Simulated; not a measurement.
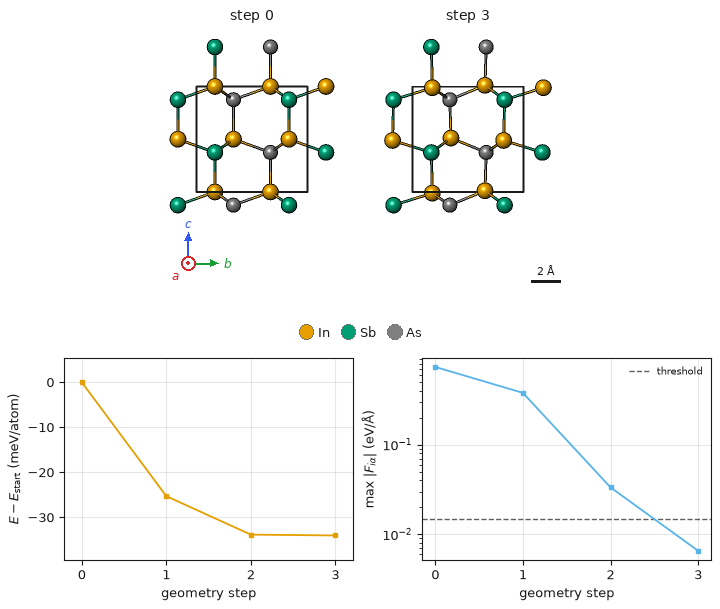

First and last geometry of a relaxation of a crystal of In2SbAs (set up in Pmc2_1), with the history of the run. The picture is a ball-and-stick view of the cell of the calculation, reduced to other axes, seen along the a axis. Lengths and directions refer to the drawn axes.

Case: 2 of 4 As sites taken by Sb, cell and atoms relaxed.

Computed with DFT PBE, scalar-relativistic, plane waves, PAW. (plane-wave cutoff 420 eV; k-point mesh 8 × 6 × 6; occupations gaussian; smearing width 0.1 eV; no spin polarisation; cell and atoms relaxed; force threshold 0.015 eV/Å; at most 60 steps)

**What do the curves and the structures tell?**

The run was cut off at its time limit before it had confirmed the relaxation, so the last structure need not be the relaxed one. Over 3 geometry steps the energy falls by 34.0 meV per atom. Largest force component: 0.74 eV/Å at the start, 0.0066 eV/Å at the end. The pressure goes from 0.39 to −0.03 GPa. The largest moves relative to the cell, 0.14 Å, are those of In atoms. By element the largest moves are In 0.14 Å, Sb 0.03 Å, As 0.02 Å. The drawn cell changes as follows: a 4.523 → 4.526 Å (+0.1 %), b 7.833 → 7.834 Å (0.0 %), c 7.438 → 7.435 Å (0.0 %); the volume changes by +0.1 %. Some distances before and after: In–Sb 2.773 → 2.865 Å, As–In 2.773 → 2.684 Å, As–In 2.785 → 2.700 Å, In–Sb 2.773 → 2.842 Å. Bond angles that change, for instance: As–In–As 109.7° → 114.1°, As–In–As 109.3° → 113.1°, In–As–In 109.3° → 113.1°. The space group stays Pmc2_1 (No. 26).

Timing: the PBE cell relaxation behind this (8 atoms in its input) was stopped at its time limit after 9.9 min of wall time on one thread of AMD EPYC 7R43 (Zen 3), with a peak memory of 1.2 GiB. Launch command: `dft run input.yaml --threads 1 --pin off --max-ram 2560MiB --backend cpu --events-out ev --progress --plain --runs-dir out`. The host was shared, so the time is rough. The program was a development build.
